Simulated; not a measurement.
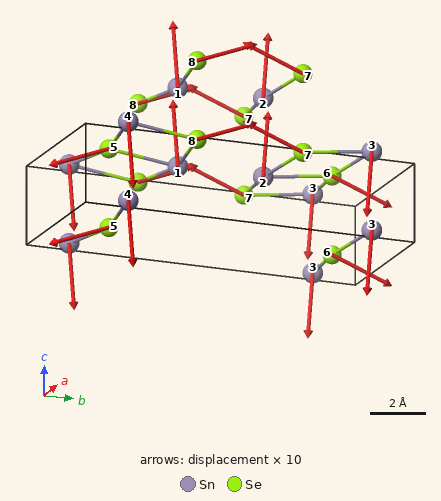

A relaxation of crystalline SnSe (set up in Pmmn). The starting structure is drawn; red arrows show the displacements (the part carried along by the change of the cell is left out), 10 times their true length.

A ball-and-stick model of the cell of the calculation, repeated 1 × 1 × 2 with one cell outlined, seen from a free direction.

Computed with an electronic-structure code, DFT LDA, scalar-relativistic, plane waves, PAW.

The input:
```yaml
crystal:
  lattice:
    - [5.744179, 0.0, 0.0]
    - [0.0, 13.13297, 0.0]
    - [0.0, 0.0, 3.045758]
  atoms:
    - { symbol: Sn, position: [0.5, 0.370242, 0.913276] }
    - { symbol: Sn, position: [0.5, 0.629758, 0.913276] }
    - { symbol: Sn, position: [0.0, 0.870242, 0.086724] }
    - { symbol: Sn, position: [0.0, 0.129758, 0.086724] }
    - { symbol: Se, position: [0.5, 0.160812, 0.030988] }
    - { symbol: Se, position: [0.5, 0.839188, 0.030988] }
    - { symbol: Se, position: [0.0, 0.660812, 0.969012] }
    - { symbol: Se, position: [0.0, 0.339188, 0.969012] }
basis:
  ecutwfc: 420
kpoints:
  mp_grid: { grid: [6, 4, 12] }
hamiltonian:
  xc: lda
scf:
  occupations: { method: gaussian, width: 0.1 }
output:
  forces: true
  stress: true
  eigenvalues: true
  write_density: true
  write_potential: true
  elf: true
  volumetric_format: npy
relax:
  adjacent_minimum: "off"
  f_tol: 0.005
  max_steps: 80
  cell: { stress_tol: 0.05 }
```

Run as
```bash
dft run input.yaml --threads 2 --pin off --max-ram 5120MiB --backend cpu --events-out ev --progress --plain --runs-dir out
```

**Describe the change and its energy.**

The largest moves relative to the cell, 0.26 Å, are those of 8 atoms (Sn1, Sn2, Sn3, Sn4 and others). Se7 goes along [0 −2 3]. By element the largest moves are Se 0.26 Å, Sn 0.26 Å. The volume changes by −12.8 %, with a 5.744 → 5.732 Å (−0.2 %), b 13.133 → 11.761 Å (−10.4 %), c 3.046 → 2.974 Å (−2.4 %). Among the contacts that change: Se5–Se6 4.224 → 3.301 Å, Sn1–Se5 2.774 → 2.684 Å, Sn1–Se8 2.906 → 2.868 Å. Bond angles that change, for instance: Se6–Sn3–Se6 162.5° → 175.8°, Sn3–Se6–Sn3 162.5° → 175.8°, Sn2–Se6–Sn3 98.4° → 92.1°. The space group (tolerance 0.01 Å) goes from Pmmn (No. 59) to Cmmm (No. 65). The energy falls by 69.1 meV per atom in 5 accepted moves (7 points after the start). Largest force component: 0.24 eV/Å at the start, 0.0021 eV/Å at the end. Pressure: −3.80 GPa at the start and −0.02 GPa at the end. The line search rejected the trial step at point 3 of the run, counted from 0. At 1 point the geometry stayed and the basis and grid were re-selected for the new cell (energy shift of 0.5 meV per atom at most each time). Cost: 5.1 min on 2 threads of Oxide Virtual Turin-like Processor (Zen 5) (shared host), peak memory 1.2 GiB.

Limits of the set-up: without a dispersion correction the spacing of layers or molecules that only dispersion holds together is unreliable.
